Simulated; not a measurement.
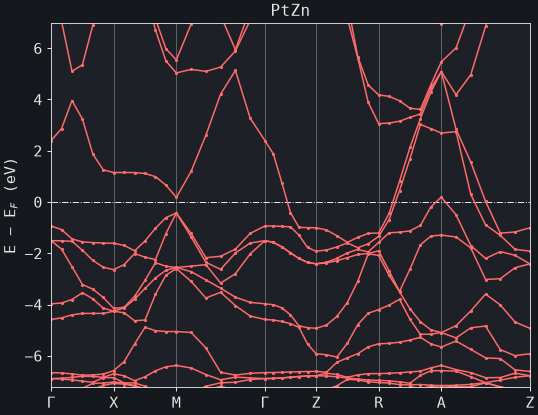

What does this figure show?

Band structure of PtZn, space group P4/mmm (No. 123), 2 atoms in the cell (a = 2.864 Å, c = 3.510 Å (tetragonal axes)). Computed with an electronic-structure code: PBEsol, all-electron LAPW, no spin polarisation, no spin-orbit coupling, 9×9×8 k mesh, Fermi-Dirac smearing of 0.05 eV. Energies are counted from the Fermi level. The path runs straight from each named point to the next. The path has few k points, so lines between them are rough.

A metal: bands cross the Fermi level along this path. At R the nearest levels lie 1.21 eV below and 3.06 eV above the Fermi level.

Spin-orbit coupling is left out, which matters for Pt. The cell is at −6 GPa in this functional. Bands are joined in order of energy, so crossings between the computed points show as kinks or gaps.

The PBEsol band structure behind this (2 atoms in its input) needed 26 s of wall time on one thread of Arm Neoverse V2, with a peak memory of 0.44 GiB. The host was shared, and the program was a development build.
